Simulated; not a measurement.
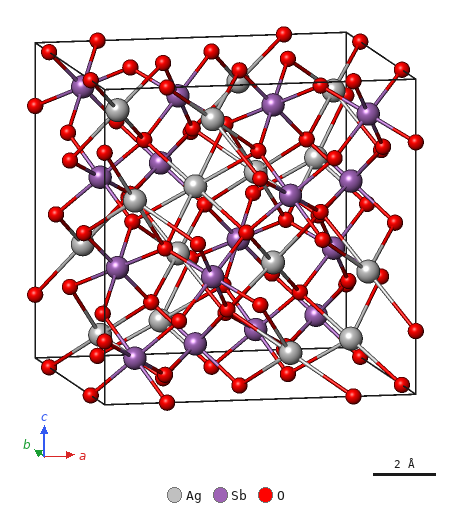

A crystal of AgSbO3 (built on the database structure type), before the relaxation. A ball-and-stick model of the conventional cell (4 times the calculation's cell), seen slightly off an axis. Lengths and directions refer to the drawn axes.

Method: DFT, r2SCAN, plane waves, PAW.

Input
```yaml
crystal:
  lattice:
    - [0.0, 5.2150813737, 5.2150813737]
    - [5.2150813737, 0.0, 5.2150813737]
    - [5.2150813737, 5.2150813737, 0.0]
  atoms:
    - { symbol: Ag, position: [0.125, 0.625, 0.625] }
    - { symbol: Ag, position: [0.625, 0.125, 0.625] }
    - { symbol: Ag, position: [0.625, 0.625, 0.125] }
    - { symbol: Ag, position: [0.625, 0.625, 0.625] }
    - { symbol: Sb, position: [0.625, 0.125, 0.125] }
    - { symbol: Sb, position: [0.125, 0.625, 0.125] }
    - { symbol: Sb, position: [0.125, 0.125, 0.625] }
    - { symbol: Sb, position: [0.125, 0.125, 0.125] }
    - { symbol: O, position: [0.2004838658, 0.2004838658, 0.7995161342] }
    - { symbol: O, position: [0.7995161342, 0.7995161342, 0.2004838658] }
    - { symbol: O, position: [0.2004838658, 0.7995161342, 0.2004838658] }
    - { symbol: O, position: [0.7995161342, 0.2004838658, 0.7995161342] }
    - { symbol: O, position: [0.7995161342, 0.2004838658, 0.2004838658] }
    - { symbol: O, position: [0.2004838658, 0.7995161342, 0.7995161342] }
    - { symbol: O, position: [0.0495161342, 0.0495161342, 0.4504838658] }
    - { symbol: O, position: [0.4504838658, 0.4504838658, 0.0495161342] }
    - { symbol: O, position: [0.0495161342, 0.4504838658, 0.0495161342] }
    - { symbol: O, position: [0.4504838658, 0.0495161342, 0.4504838658] }
    - { symbol: O, position: [0.4504838658, 0.0495161342, 0.0495161342] }
    - { symbol: O, position: [0.0495161342, 0.4504838658, 0.4504838658] }
kpoints:
  mp_grid: { grid: [4, 4, 4] }
hamiltonian:
  xc: r2scan
scf:
  occupations: { method: fermi_dirac, width: 0.02 }
relax:
  f_tol: 0.005
  cell: {}
```

**Predict the outcome.**

The energy falls by 13.7 meV per atom in 3 accepted moves (4 points after the start). The largest force component goes from 0.36 to 0.00042 eV/Å. Pressure: −6.50 GPa at the start and 0.01 GPa at the end. The SCF was repeated once at an unchanged geometry on a basis and grid sized afresh for the cell, which shifted the energy by 0.3 meV per atom at most. The largest moves relative to the cell, 0.012 Å, are those of 12 atoms (O9, O10, O11, O12 and others). O15 goes along +c. Sb and Ag stay in place. The drawn cell changes as follows: a = b = c 10.430 → 10.285 Å (−1.4 %); the volume changes by −4.1 %. Some distances before and after: Sb5–O10 2.005 → 1.972 Å, Ag1–O11 2.591 → 2.563 Å. The space group stays Fd-3m (No. 227). Cost: 35 s on 1 × NVIDIA H100 80GB HBM3 with 2 threads of AMD EPYC 7R13 Processor (Zen 3) (shared host), peak memory 1.3 GiB.

After the run, drawn alike:

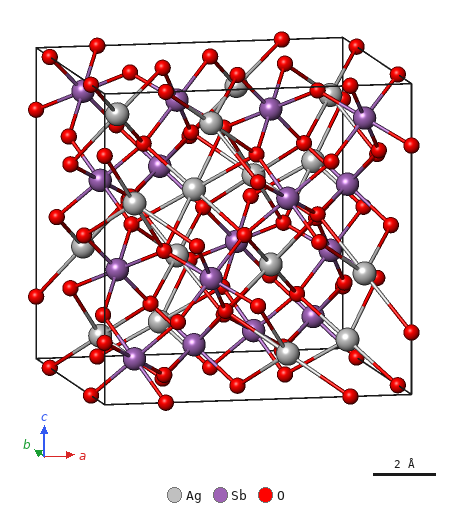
